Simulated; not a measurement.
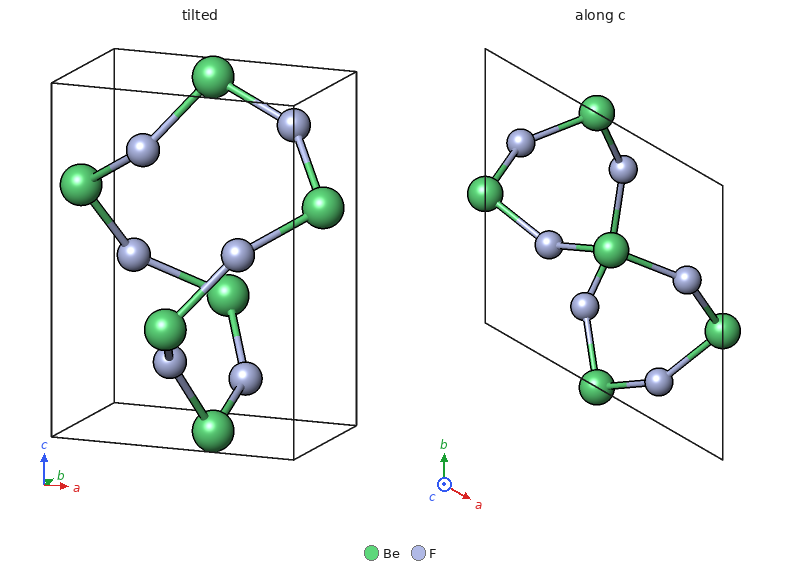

The image is a ball-and-stick drawing of a crystal, viewed slightly off an axis and along the c axis. Atoms at the boundary of the conventional unit cell (the box) are drawn once for each face, edge or corner they touch. Cell: a = 4.70 Å, b = 4.70 Å, c = 5.20 Å, α = 90.00°, β = 90.00°, γ = 120.00°.

Shown is an entry, possibly a prediction, of the Crystallography Open Database, scaled to 100.8 % of the listed volume, as it stood before any relaxation. An electronic-structure calculation with the program was run on it.

Q: Describe the crystal.

A: The formula is BeF₂. The atoms follow space group P3_121 (No. 152); the Bravais lattice is primitive hexagonal. It has 9 atoms to the cell (3 Be, 6 F). Each Be atom has four F in a tetrahedral arrangement at about 1.5 Å around it. The neighbours of F are two Be in a bent arrangement at about 1.5 Å. The bonds build a three-dimensional framework.

All computed values are from DFT, PAW plane waves, PBE. Settings: a basis cut at 420 eV, Brillouin-zone sampling on a 6×6×5 mesh, Fermi-Dirac smearing of 0.1 eV, no spin polarisation.

Q: How large a gap does the method give, if there is one?

A: An insulator at this level, with a gap of 8.58 eV on the k-mesh.

Q: Predict the Bader charges.

A: Be +1.77 e; F -0.88 e.

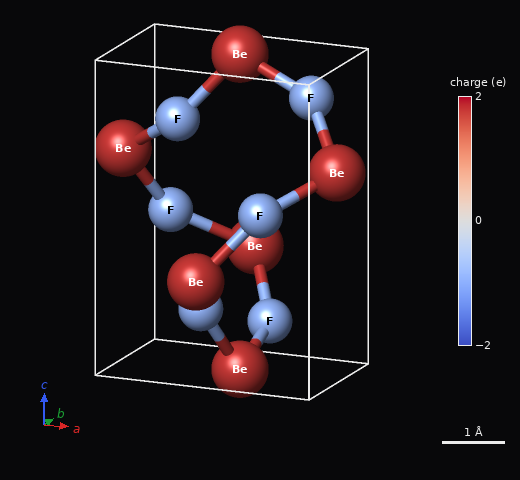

The atoms coloured by those charges. The run's cell of 9 atoms is drawn, so axes and origin can differ from the first picture.

Q: Does this geometry sit at a stationary point of the energy?

A: No. The largest force is 0.36 eV/Å, on F. The pressure is 5.8 GPa, so the cell would expand.

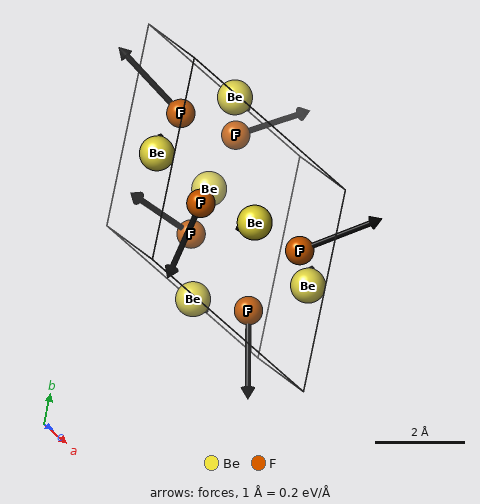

The forces as arrows. The run's cell of 9 atoms is drawn, so axes and origin can differ from the first picture.

Cost: the run behind this (9 atoms in its input) took 2.2 min (wall time) on one thread (processor not recorded). The program was a development build.
